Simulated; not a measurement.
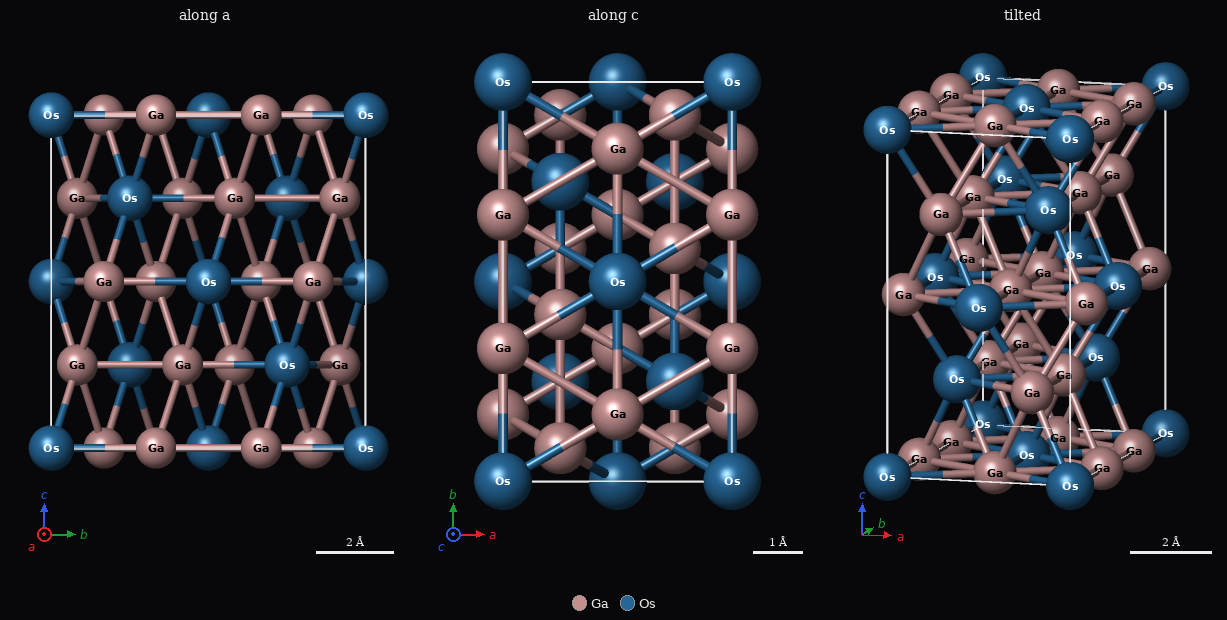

The image is a ball-and-stick drawing of a crystal, viewed along the a axis, along the c axis and slightly off an axis. The frame is the conventional unit cell; atoms at its boundary are shown with their periodic copies.

Edges and angles: a = 4.71 Å, b = 8.21 Å, c = 8.69 Å, α = 90.00°, β = 90.00°, γ = 90.00°.

Bonds shown: Ga–Ga up to 2.88 Å, Ga–Os up to 2.87 Å (cut-off distances).

Q: Count the atoms and give the formula.

A: Ga2Os. The cell holds 16 Ga, 8 Os, counting shared atoms by their share.

Q: What kind of lattice is this?

A: Face-centred orthorhombic.

Q: What does the coordination shell of Ga look like?

A: Each Ga has five Ga and five Os (about 2.6 to 2.7 Å to Ga, 2.6 to 2.7 Å to Os).

Q: Describe the connectivity.

A: The bonds build a three-dimensional framework.

Provenance: a structure as deposited in the Crystallography Open Database. Earlier steps of the study, as a rule a relaxation of our own, may have changed the cell and positions, so they can lie some per cent off the listed ones. It was run through an electronic-structure code as a DFT input.

A run of the PBEsol single point behind this (6 atoms in its input) took 20 s on one thread of Arm Neoverse V2, with a peak memory of 0.56 GiB. The command was `dft run input.yaml --threads 1 --pin off --max-ram 2560MiB --backend cpu --events-out ev --progress --plain --runs-dir out`. The host was shared, and the program was a development build.
